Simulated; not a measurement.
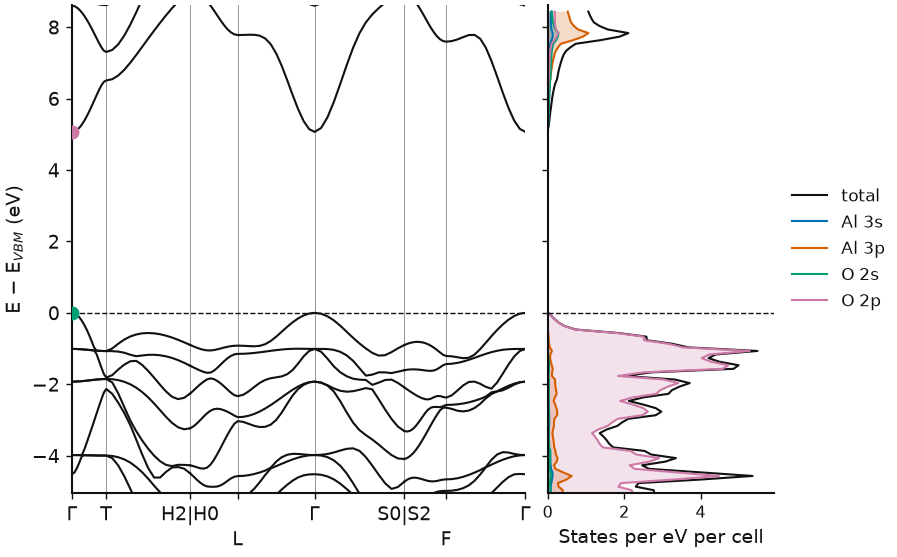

Band structure and density of states of Al2O3, space group R3m (No. 160), 5 atoms in the cell. Method: DFT r2SCAN, scalar-relativistic, plane waves, PAW, no spin polarisation, 12×12×12 k mesh. Energies are counted from the top of the valence band. The partial curves are projected on Löwdin-orthogonalised atomic shells.

The bands leave a gap. The gap along this path is 5.07 eV and direct: both edges lie at Γ. The top valence level at Γ is a single band, not degenerate (spin aside). The direct gaps are 7.58 eV at T, 8.80 eV at F and 8.70 eV at L. By projected weight, the top eV of the valence band is O 2p almost alone.

Cost: a run of the r2SCAN single point behind this needed 2.9 min of wall time on one thread of Intel Xeon at 2.7 GHz. Shared host; development build.
